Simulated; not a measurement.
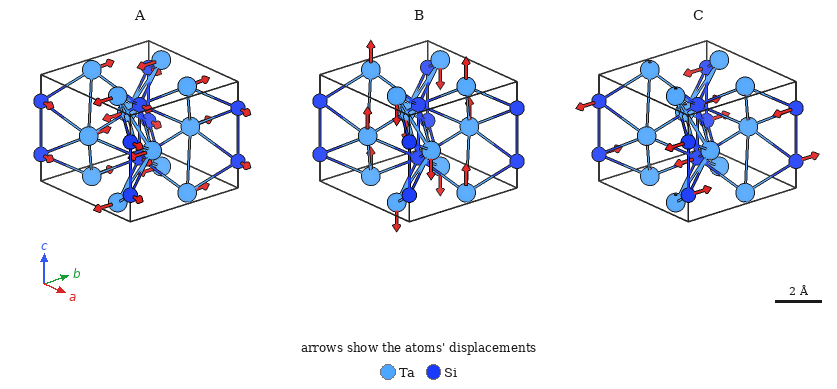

Modes of solid Ta2Si, space group I4/mcm (No. 140), at the zone centre (one member of each degenerate set). The red arrows give the relative displacements of the atoms. A ball-and-stick model of the conventional cell (2 times the calculation's cell), seen from a free direction. Lengths and directions refer to the drawn axes.

All numbers below come from an electronic-structure code, DFT PBEsol, scalar-relativistic, plane waves, PAW.

The frequencies depend somewhat on the k-mesh and the smearing.

### Give the symmetry species and the selection rules of each.

A is E_u, infrared-active by symmetry (115 cm⁻¹). B is B₁u, silent by symmetry (neither infrared- nor Raman-active) (157 cm⁻¹). C is E_g, Raman-active by symmetry (402 cm⁻¹). The crystal has a centre of inversion, so no mode is both. In a metal the free carriers screen the infrared response.

Time and hardware: a run of the PBEsol phonon calculation behind this took 18 min (wall time) on 2 threads of AMD EPYC (Zen 3), with a peak memory of 4.9 GiB. The host was shared with other jobs. The program was a development build.
